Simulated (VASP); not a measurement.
## Geometry relaxation, with input and output: Ge (part 1 of 3)

The run: geometry relaxation of Ge (4 atoms in the cell). Method and program: Kohn-Sham DFT of a periodic cell, LDA, VASP PAW LDA potentials, recommended, no spin polarisation (VASP 6.6.1).

The structure derives from a Materials Project entry. Some settings of this run were made unusual or wrong on purpose.

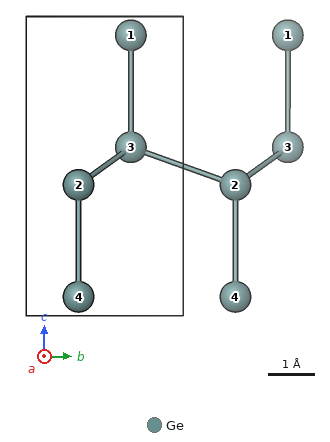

The input geometry (ball-and-stick view of the cell of the calculation, repeated 1 × 2 × 1, along the a axis; atoms are numbered from 1 in the order of the input). Near neighbours in the crystal (not all of them lie inside the picture): Ge has 4 Ge at 2.45 to 2.47 Å.

INCAR
```
ALGO = Fast
EDIFF = 1E-6
EDIFFG = -0.02
ENCUT = 250
GGA = CA
IBRION = 2
ISIF = 3
ISMEAR = -1
LASPH = T
LCHARG = F
LREAL = F
LWAVE = F
NELM = 58
NSW = 30
PREC = Normal
SIGMA = 0.05
```

KPOINTS
```
k-points
0
Gamma
  6 6 3
```

POSCAR
```
Ge
1.0
    3.9975858431      0.0000000000      0.0000000000
   -1.9987929216      3.4620108940      0.0000000000
    0.0000000000      0.0000000000      6.5993779500
Ge
4
Direct
    0.3333333333      0.6666666667      0.9370987500
    0.6666666667      0.3333333333      0.4370987500
    0.3333333333      0.6666666667      0.5629012500
    0.6666666667      0.3333333333      0.0629012500
```

Run on 1 thread of Intel Xeon (Sapphire Rapids), 176 GiB of memory available, shared host.

Command:
```bash
cat potpaw_LDA.64/Ge_d/POTCAR > POTCAR
mpirun -np 1 vasp_std > vasp.out
```

OSZICAR
```
N       E                     dE             d eps       ncg     rms          rms(c)
DAV:   1     0.392533092140E+03    0.39253E+03   -0.21022E+04   997   0.274E+03
DAV:   2     0.325946241285E+02   -0.35994E+03   -0.35381E+03   924   0.570E+02
DAV:   3    -0.190911085118E+02   -0.51686E+02   -0.51394E+02  1050   0.154E+02
DAV:   4    -0.206420144071E+02   -0.15509E+01   -0.15489E+01  1030   0.317E+01
DAV:   5    -0.206637809493E+02   -0.21767E-01   -0.21756E-01  1102   0.367E+00    0.470E+00
RMM:   6    -0.203975467576E+02    0.26623E+00   -0.13456E-01  1014   0.360E+00    0.267E+00
RMM:   7    -0.202742179101E+02    0.12333E+00   -0.24061E-01  1051   0.393E+00    0.229E-01
RMM:   8    -0.202754635856E+02   -0.12457E-02   -0.23610E-02  1014   0.118E+00    0.127E-01
RMM:   9    -0.202761660988E+02   -0.70251E-03   -0.51762E-03  1205   0.416E-01    0.507E-02
RMM:  10    -0.202762037853E+02   -0.37686E-04   -0.81020E-04  1103   0.154E-01    0.228E-02
RMM:  11    -0.202762205906E+02   -0.16805E-04   -0.17589E-04  1131   0.649E-02    0.212E-02
RMM:  12    -0.202762237426E+02   -0.31521E-05   -0.32119E-05   867   0.244E-02    0.247E-02
RMM:  13    -0.202762245491E+02   -0.80649E-06   -0.73790E-06   686   0.126E-02
   1 F= -.20276225E+02 E0= -.20275519E+02  d E =-.202762E+02
       N       E                     dE             d eps       ncg     rms          rms(c)
DAV:   1    -0.178718952878E+03   -0.15844E+03   -0.13332E+03  1272   0.344E+02    0.924E+01
RMM:   2    -0.390705763798E+02    0.13965E+03   -0.49583E+02  1040   0.396E+02    0.276E+01
RMM:   3    -0.228041494773E+02    0.16266E+02   -0.11708E+02  1018   0.120E+02    0.184E+01
RMM:   4    -0.159364069183E+02    0.68677E+01   -0.11390E+01  1032   0.335E+01    0.838E+00
RMM:   5    -0.166346277271E+02   -0.69822E+00   -0.15578E+01  1037   0.483E+01    0.307E+00
RMM:   6    -0.157467608582E+02    0.88787E+00   -0.28640E+00  1023   0.223E+01    0.144E+00
RMM:   7    -0.157420588249E+02    0.47020E-02   -0.50206E-01  1085   0.638E+00    0.133E+00
RMM:   8    -0.157550017281E+02   -0.12943E-01   -0.11517E-01  1248   0.225E+00    0.130E+00
RMM:   9    -0.157784768329E+02   -0.23475E-01   -0.10673E-02  1045   0.107E+00    0.279E+00
RMM:  10    -0.156877499436E+02    0.90727E-01   -0.30621E-01  1149   0.714E+00    0.941E-01
RMM:  11    -0.156880731958E+02   -0.32325E-03   -0.10399E-02  1034   0.113E+00    0.899E-01
RMM:  12    -0.156879532887E+02    0.11991E-03   -0.13284E-03  1031   0.464E-01    0.129E-01
RMM:  13    -0.156879975937E+02   -0.44305E-04   -0.43833E-04  1097   0.155E-01    0.136E-01
RMM:  14    -0.156879615542E+02    0.36040E-04   -0.92859E-05  1027   0.120E-01    0.858E-02
RMM:  15    -0.156879619038E+02   -0.34964E-06   -0.22403E-05   930   0.357E-02    0.492E-02
RMM:  16    -0.156879600922E+02    0.18117E-05   -0.87491E-06   935   0.369E-02    0.194E-02
RMM:  17    -0.156879601423E+02   -0.50117E-07   -0.13679E-06   574   0.106E-02
   2 F= -.15687960E+02 E0= -.15686263E+02  d E =0.458826E+01
       N       E                     dE             d eps       ncg     rms          rms(c)
DAV:   1    -0.886991085801E+02   -0.73011E+02   -0.16973E+03  1074   0.100E+03    0.465E+01
RMM:   2    -0.419109792436E+02    0.46788E+02   -0.74074E+01  1036   0.869E+01    0.258E+01
RMM:   3    -0.227792427924E+02    0.19132E+02   -0.86027E+01  1033   0.956E+01    0.543E+00
RMM:   4    -0.212814731195E+02    0.14978E+01   -0.64410E+00  1029   0.220E+01    0.332E+00
RMM:   5    -0.211519486301E+02    0.12952E+00   -0.45229E+00  1029   0.240E+01    0.141E+00
RMM:   6    -0.209683312958E+02    0.18362E+00   -0.14476E+00  1014   0.133E+01    0.695E-01
RMM:   7    -0.210041262309E+02   -0.35795E-01   -0.22563E-01  1039   0.450E+00    0.782E-01
RMM:   8    -0.209833889969E+02    0.20737E-01   -0.99892E-02  1033   0.344E+00    0.513E-01
RMM:   9    -0.209846558987E+02   -0.12669E-02   -0.29257E-02  1035   0.162E+00    0.365E-01
RMM:  10    -0.209851431437E+02   -0.48725E-03   -0.76683E-03  1200   0.650E-01    0.254E-01
RMM:  11    -0.209854081066E+02   -0.26496E-03   -0.75736E-04  1067   0.234E-01    0.290E-01
RMM:  12    -0.209854248840E+02   -0.16777E-04   -0.21542E-04  1194   0.996E-02    0.286E-01
RMM:  13    -0.209849735843E+02    0.45130E-03   -0.57690E-04  1009   0.282E-01    0.127E-01
RMM:  14    -0.209848382038E+02    0.13538E-03   -0.54852E-04   984   0.273E-01    0.303E-02
RMM:  15    -0.209848409157E+02   -0.27119E-05   -0.26718E-05  1021   0.507E-02    0.237E-02
RMM:  16    -0.209848392407E+02    0.16750E-05   -0.58152E-06   837   0.246E-02    0.800E-03
RMM:  17    -0.209848392063E+02    0.34373E-07   -0.11129E-06   557   0.926E-03
   3 F= -.20984839E+02 E0= -.20983132E+02  d E =-.708615E+00
       N       E                     dE             d eps       ncg     rms          rms(c)
DAV:   1    -0.210185476891E+02   -0.33708E-01   -0.43411E-01  1044   0.972E+00    0.104E+00
RMM:   2    -0.209960246145E+02    0.22523E-01   -0.34774E-02  1041   0.197E+00    0.550E-01
RMM:   3    -0.209879283365E+02    0.80963E-02   -0.20109E-02  1017   0.140E+00    0.102E-01
RMM:   4    -0.209875662334E+02    0.36210E-03   -0.35779E-03  1039   0.634E-01    0.662E-02
RMM:   5    -0.209876595639E+02   -0.93331E-04   -0.11784E-03  1007   0.307E-01    0.605E-02
RMM:   6    -0.209876151135E+02    0.44450E-04   -0.32164E-04  1040   0.192E-01    0.273E-02
RMM:   7    -0.209876167300E+02   -0.16165E-05   -0.79600E-05  1031   0.775E-02    0.127E-02
RMM:   8    -0.209876183851E+02   -0.16550E-05   -0.16527E-05   975   0.287E-02    0.134E-02
RMM:   9    -0.209876181248E+02    0.26023E-06    0.30786E-08   580   0.134E-02
   4 F= -.20987618E+02 E0= -.20985802E+02  d E =-.711394E+00
       N       E                     dE             d eps       ncg     rms          rms(c)
DAV:   1    -0.209913090654E+02   -0.36907E-02   -0.51944E-02  1085   0.334E+00    0.359E-01
RMM:   2    -0.209885438377E+02    0.27652E-02   -0.34654E-03  1041   0.639E-01    0.186E-01
RMM:   3    -0.209876245220E+02    0.91932E-03   -0.22278E-03  1018   0.478E-01    0.369E-02
RMM:   4    -0.209875782515E+02    0.46271E-04   -0.27962E-04  1044   0.159E-01    0.288E-02
RMM:   5    -0.209875888743E+02   -0.10623E-04   -0.67439E-05  1018   0.638E-02    0.162E-02
RMM:   6    -0.209875798573E+02    0.90170E-05   -0.40483E-05  1029   0.761E-02    0.102E-02
RMM:   7    -0.209875802257E+02   -0.36844E-06   -0.54702E-06   697   0.162E-02
   5 F= -.20987580E+02 E0= -.20985548E+02  d E =-.711356E+00
       N       E                     dE             d eps       ncg     rms          rms(c)
DAV:   1    -0.210023071796E+02   -0.14727E-01   -0.28805E-01  1191   0.727E+00    0.754E-01
RMM:   2    -0.209910122743E+02    0.11295E-01   -0.24927E-02  1042   0.175E+00    0.383E-01
RMM:   3    -0.209872937179E+02    0.37186E-02   -0.10874E-02  1038   0.103E+00    0.747E-02
RMM:   4    -0.209873339520E+02   -0.40234E-04   -0.26248E-03  1186   0.380E-01    0.730E-02
RMM:   5    -0.209873503163E+02   -0.16364E-04   -0.32475E-04  1177   0.124E-01    0.627E-02
RMM:   6    -0.209873453037E+02    0.50126E-05   -0.29944E-04  1022   0.207E-01    0.523E-02
RMM:   7    -0.209873226902E+02    0.22614E-04   -0.77367E-05  1021   0.936E-02    0.114E-02
RMM:   8    -0.209873233437E+02   -0.65348E-06   -0.10789E-05   849   0.259E-02    0.805E-03
RMM:   9    -0.209873239167E+02   -0.57300E-06   -0.23938E-06   605   0.161E-02
   6 F= -.20987324E+02 E0= -.20985267E+02  d E =0.256309E-03
       N       E                     dE             d eps       ncg     rms          rms(c)
DAV:   1    -0.209948415982E+02   -0.75183E-02   -0.13456E-01  1064   0.491E+00    0.516E-01
RMM:   2    -0.209895482647E+02    0.52933E-02   -0.11770E-02  1041   0.120E+00    0.262E-01
RMM:   3    -0.209878053901E+02    0.17429E-02   -0.50117E-03  1038   0.693E-01    0.532E-02
RMM:   4    -0.209878259006E+02   -0.20511E-04   -0.12297E-03  1189   0.259E-01    0.519E-02
RMM:   5    -0.209878328962E+02   -0.69955E-05   -0.14897E-04  1183   0.838E-02    0.445E-02
RMM:   6    -0.209878308198E+02    0.20763E-05   -0.13630E-04  1025   0.140E-01    0.356E-02
RMM:   7    -0.209878202597E+02    0.10560E-04   -0.35516E-05  1019   0.639E-02    0.933E-03
RMM:   8    -0.209878205727E+02   -0.31300E-06   -0.51339E-06   685   0.181E-02
   7 F= -.20987821E+02 E0= -.20985779E+02  d E =-.240347E-03
       N       E                     dE             d eps       ncg     rms          rms(c)
DAV:   1    -0.209880394280E+02   -0.21917E-03   -0.40065E-03  1074   0.848E-01    0.878E-02
RMM:   2    -0.209878872781E+02    0.15215E-03   -0.33365E-04  1041   0.202E-01    0.452E-02
RMM:   3    -0.209878350017E+02    0.52276E-04   -0.14576E-04  1037   0.118E-01    0.118E-02
RMM:   4    -0.209878354623E+02   -0.46061E-06   -0.35586E-05  1163   0.442E-02    0.116E-02
RMM:   5    -0.209878356559E+02   -0.19363E-06   -0.41859E-06   700   0.145E-02
   8 F= -.20987836E+02 E0= -.20985791E+02  d E =-.255430E-03
       N       E                     dE             d eps       ncg     rms          rms(c)
DAV:   1    -0.209879608609E+02   -0.12540E-03   -0.25950E-03  1158   0.677E-01    0.712E-02
RMM:   2    -0.209878602001E+02    0.10066E-03   -0.21665E-04  1040   0.162E-01    0.369E-02
RMM:   3    -0.209878261418E+02    0.34058E-04   -0.95081E-05  1036   0.950E-02    0.106E-02
RMM:   4    -0.209878265357E+02   -0.39395E-06   -0.23268E-05  1107   0.357E-02    0.104E-02
RMM:   5    -0.209878266204E+02   -0.84638E-07   -0.26723E-06   660   0.118E-02
   9 F= -.20987827E+02 E0= -.20985785E+02  d E =-.246395E-03
       N       E                     dE             d eps       ncg     rms          rms(c)
DAV:   1    -0.209878679560E+02   -0.41420E-04   -0.64281E-04  1162   0.335E-01    0.359E-02
RMM:   2    -0.209878432479E+02    0.24708E-04   -0.52895E-05  1041   0.802E-02    0.194E-02
RMM:   3    -0.209878345103E+02    0.87376E-05   -0.23229E-05  1036   0.468E-02    0.825E-03
RMM:   4    -0.209878345278E+02   -0.17446E-07   -0.54417E-06   765   0.176E-02
  10 F= -.20987835E+02 E0= -.20985791E+02  d E =-.254302E-03
```

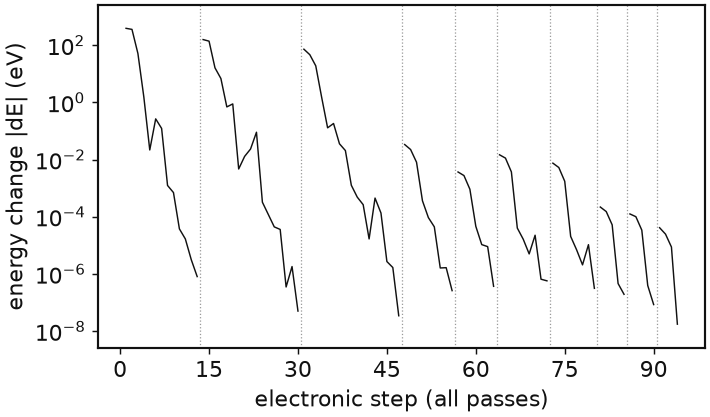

Convergence of the self-consistent field: energy change |dE| against the electronic step. Each stretch between dotted lines is the SCF of one geometry step of a relaxation. The 10 ionic steps take 4 to 17 electronic steps each. The density is held fixed in the first few steps, and dE rises again when its update begins.

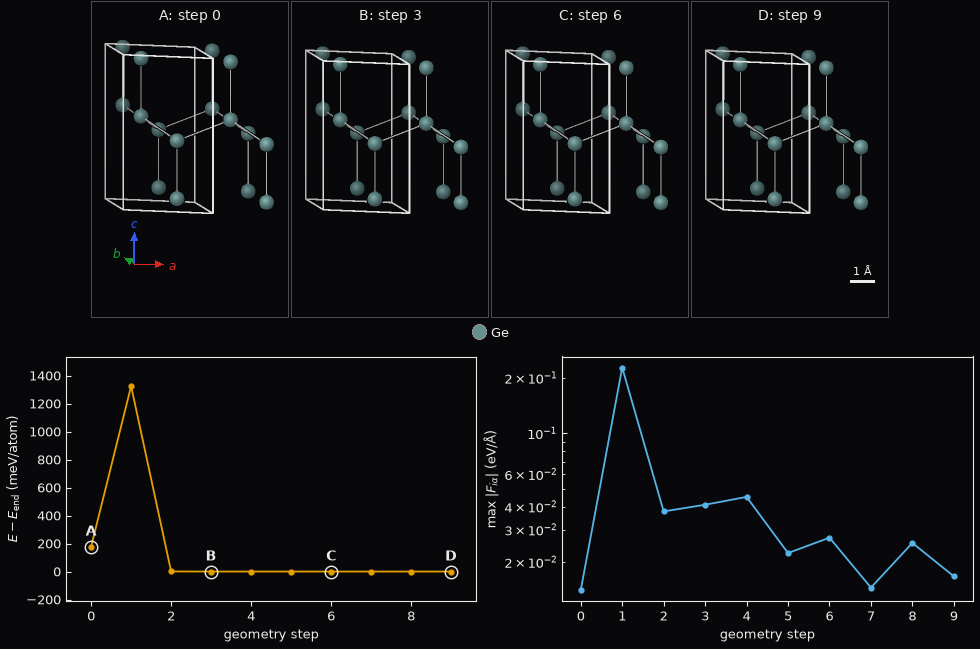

Frames of the relaxation (ball-and-stick view of the cell of the calculation, repeated 2 × 2 × 1, seen slightly off an axis) above the curves, on which the letters mark them (steps are counted from 0).

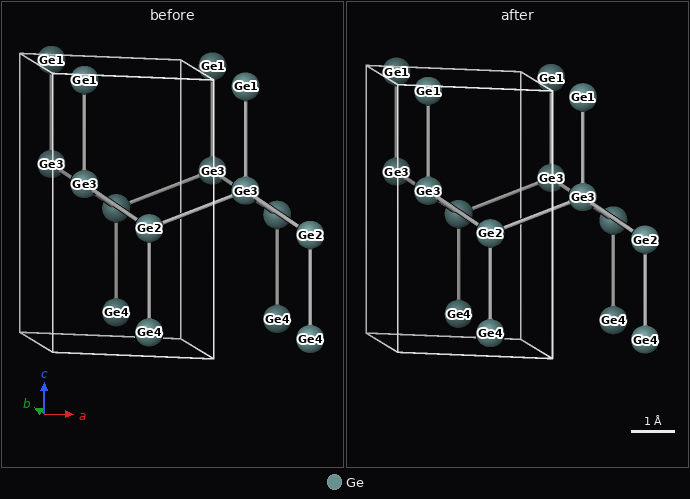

Before (left) and after (right) the relaxation, at one scale (ball-and-stick view of the cell of the calculation, repeated 2 × 2 × 1, seen slightly off an axis). The atoms keep their places relative to the cell (all moves are under 0.005 Å). The drawn cell changes as follows: a = b 3.998 → 3.840 Å (−3.9 %), c 6.599 → 6.333 Å (−4.0 %); the volume changes by −11.5 %. Distances before and after: Ge1–Ge3 2.469 → 2.368 Å, Ge1–Ge4 2.453 → 2.356 Å. The space group stays P6_3/mmc (No. 194). After 9 geometry steps the energy has fallen by 178 meV per atom. Largest force component: 0.014 eV/Å at the start, 0.017 eV/Å at the end. (Atoms are counted from 1 in the order of the input.)

Parts of OUTCAR
```
EDIFF = 1E-6
   EDIFFG = -0.02
   ENCUT = 250
   GGA = CA
   IBRION = 2
   ISIF = 3
   ISMEAR = -1
   LASPH = T
   LREAL = F
   NELM = 58
   NSW = 30
   PREC = Normal

 ion  position               nearest neighbor table
   1  0.333  0.667  0.937-   4 2.45   4 2.45   4 2.45   3 2.47
   2  0.667  0.333  0.437-   3 2.45   3 2.45   3 2.45   4 2.47
   3  0.333  0.667  0.563-   2 2.45   2 2.45   2 2.45   1 2.47
   4  0.667  0.333  0.063-   1 2.45   1 2.45   1 2.45   2 2.47

  LATTYP: Found a hexagonal cell.
 ALAT       =     3.9975858431
 C/A-ratio  =     1.6508408347

  Lattice vectors:

 A1 = (   3.9975858431,   0.0000000000,   0.0000000000)
 A2 = (  -1.9987929216,   3.4620108940,   0.0000000000)
 A3 = (   0.0000000000,   0.0000000000,   6.5993779500)

Analysis of symmetry for initial positions (statically):
=====================================================================
 Subroutine PRICEL returns:
 Original cell was already a primitive cell.

 Routine SETGRP: Setting up the symmetry group for a
 hexagonal supercell.

 Subroutine GETGRP returns: Found 24 space group operations
 (whereof 12 operations were pure point group operations)
 out of a pool of 24 trial point group operations.

The static configuration has the point symmetry D_3d.
 The point group associated with its full space group is D_6h.

Analysis of symmetry for dynamics (positions and initial velocities):
=====================================================================
 Subroutine PRICEL returns:
 Original cell was already a primitive cell.

 Routine SETGRP: Setting up the symmetry group for a
 hexagonal supercell.

 Subroutine GETGRP returns: Found 24 space group operations
 (whereof 12 operations were pure point group operations)
 out of a pool of 24 trial point group operations.

The dynamic configuration has the point symmetry D_3d.
 The point group associated with its full space group is D_6h.

 Subroutine INISYM returns: Found 24 space group operations
 (whereof 12 operations are pure point group operations),
 and found     1 'primitive' translations

----------------------------------------------------------------------------------------

                                     Primitive cell

  volume of cell :      91.3333

  direct lattice vectors                    reciprocal lattice vectors
     3.997585843  0.000000000  0.000000000     0.250150976  0.144424733  0.000000000
    -1.998792922  3.462010894  0.000000000     0.000000000  0.288849467  0.000000000
     0.000000000  0.000000000  6.599377950     0.000000000  0.000000000  0.151529433

  length of vectors
     3.997585843  3.997585843  6.599377950     0.288849467  0.288849467  0.151529433

  position of ions in fractional coordinates (direct lattice)
     0.333333333  0.666666667  0.937098750
     0.666666667  0.333333333  0.437098750
     0.333333333  0.666666667  0.562901250
     0.666666667  0.333333333  0.062901250

  ion indices of the primitive-cell ions
   primitive index   ion index
                 1           1
                 2           2
                 3           3
                 4           4

----------------------------------------------------------------------------------------

 KPOINTS: k-points

Automatic generation of k-mesh.
 Grid dimensions read from file:
 generate k-points for:    6    6    3

 Generating k-lattice:

  Cartesian coordinates                     Fractional coordinates (reciprocal lattice)
     0.041691829  0.024070789  0.000000000     0.166666667  0.000000000  0.000000000
     0.000000000  0.048141578  0.000000000     0.000000000  0.166666667  0.000000000
     0.000000000  0.000000000  0.050509811     0.000000000  0.000000000  0.333333333

  Length of vectors
     0.048141578  0.048141578  0.050509811

  Shift w.r.t. Gamma in fractional coordinates (k-lattice)
     0.000000000  0.000000000  0.000000000

 Subroutine IBZKPT returns following result:
 ===========================================

 Found     14 irreducible k-points:

 Following reciprocal coordinates:
            Coordinates               Weight
  0.000000  0.000000  0.000000      1.000000
  0.166667 -0.000000  0.000000      6.000000
  0.333333  0.000000  0.000000      6.000000
  0.500000 -0.000000  0.000000      3.000000
  0.166667  0.166667  0.000000      6.000000
  0.333333  0.166667  0.000000     12.000000
  0.333333  0.333333  0.000000      2.000000
  0.000000  0.000000  0.333333      2.000000
  0.166667 -0.000000  0.333333     12.000000
  0.333333  0.000000  0.333333     12.000000
  0.500000 -0.000000  0.333333      6.000000
  0.166667  0.166667  0.333333     12.000000
  0.333333  0.166667  0.333333     24.000000
  0.333333  0.333333  0.333333      4.000000
```
